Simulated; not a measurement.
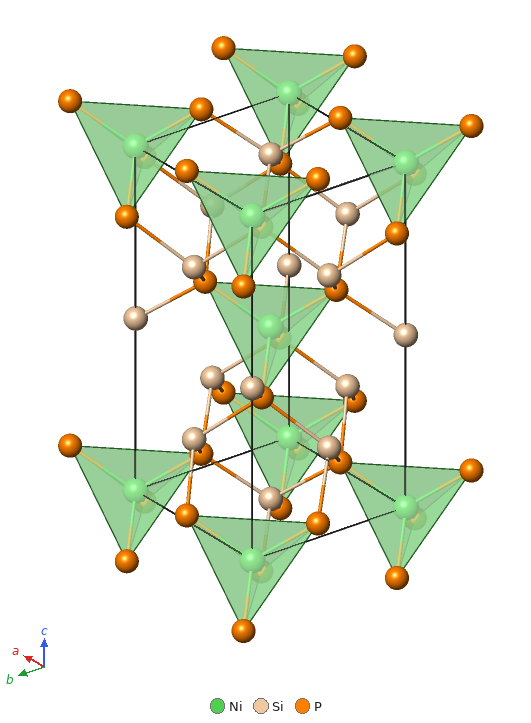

Figure: polyhedral view from a general direction. One conventional unit cell is outlined, and atoms on its boundary appear in each equivalent place. Some neighbours outside the box are added.

The box has a = 5.160 Å, b = 5.160 Å, c = 10.350 Å, α = 90.00°, β = 90.00°, γ = 90.00°.

The composition is Si$_{3}$NiP$_{4}$.

### Give the crystal system and centring.

Body-centred tetragonal.

### What is the Hermann-Mauguin symbol of the space group?

I-42m (No. 121), with Ni on 2a, Si on 2b, P on 8i and Si on 4d.

### How many neighbours does Si have, and of what kind?

Four P in a tetrahedral arrangement at about 2.2 Å.

### What are the neighbours of Ni?

Each Ni has four P in a tetrahedral arrangement at about 2.2 Å.

### Describe the bonded network.

The bonds build a three-dimensional framework.

Starting structure: a structure as deposited in the Crystallography Open Database. Earlier steps of the study may have refined or changed the cell and positions. The program was used for an electronic-structure calculation on it.

The run behind this (8 atoms in its input) took 30 s of wall time on 2 threads (processor not recorded). The command was `dft run input.yaml --threads 2 --pin off --max-ram 5120MiB --backend cpu --events-out ev --progress --plain --runs-dir out`. The program was a development build.
